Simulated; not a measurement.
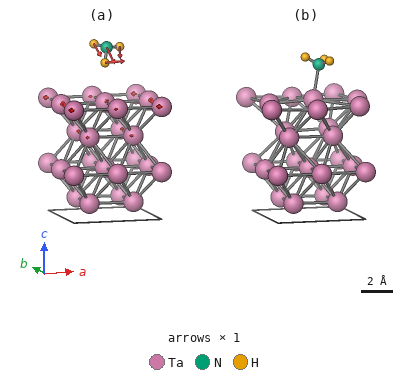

The structure of a slab of composition Ta16H3N (cut from the Fm-3m phase) before (left) and after (right) a constrained relaxation, at one scale. The red arrows give the displacements, at their true length.

The picture is a ball-and-stick view of the cell of the calculation, outlined in the plane, without the vacuum (origin shifted), seen slightly off an axis.

Case: 1 NH3 a cell, tilted, over a top Ta site. The slab is the (1 0 0) face of Ta with NH3 on it. 8 atoms are held fixed.

Theory: DFT PBE+D3(BJ), scalar-relativistic, plane waves, PAW. Settings: plane-wave cutoff 420 eV; k-point mesh 3 × 3 × 1; occupations gaussian; smearing width 0.1 eV; no spin polarisation; dipole correction; atoms relaxed in a fixed cell; force threshold 0.04 eV/Å; at most 100 steps.

Describe what moved and what it gained.

Answer. An H atom moves most: 1.37 Å within the plane. Largest moves by element: H 1.37 Å, N 1.23 Å, Ta 0.57 Å. The lattice vectors keep their values. Near-neighbour distances that change, for instance: N–Ta 3.564 → 2.295 Å, Ta–Ta 4.182 → 3.480 Å, Ta–Ta 4.182 → 3.516 Å, Ta–Ta 2.912 → 3.475 Å. New near contacts form, among them: N–Ta (3.56 → 2.29 Å). Bond angles that change, for instance: H–N–H 106.7° → 109.8°, H–N–H 106.7° → 109.3°. The energy falls by 1.332 eV per cell of the calculation in 28 accepted moves (32 points after the start). Largest force component left free by the constraints: 0.8 eV/Å at the start, 0.038 eV/Å at the end. The line search rejected the trial steps at points 9, 17, 25, 29 of the run, counted from 0. The forces were under the threshold at step 18 (counted from 0), but the run went on from there. The run took 5.5 min on 4 threads of Intel(R) Xeon(R) 6975P-C (Granite Rapids), on a shared host, peak memory 2.4 GiB.

Limits of the set-up: the periodic images lie only 5.9 Å apart, so the values are limited by the cell's size.
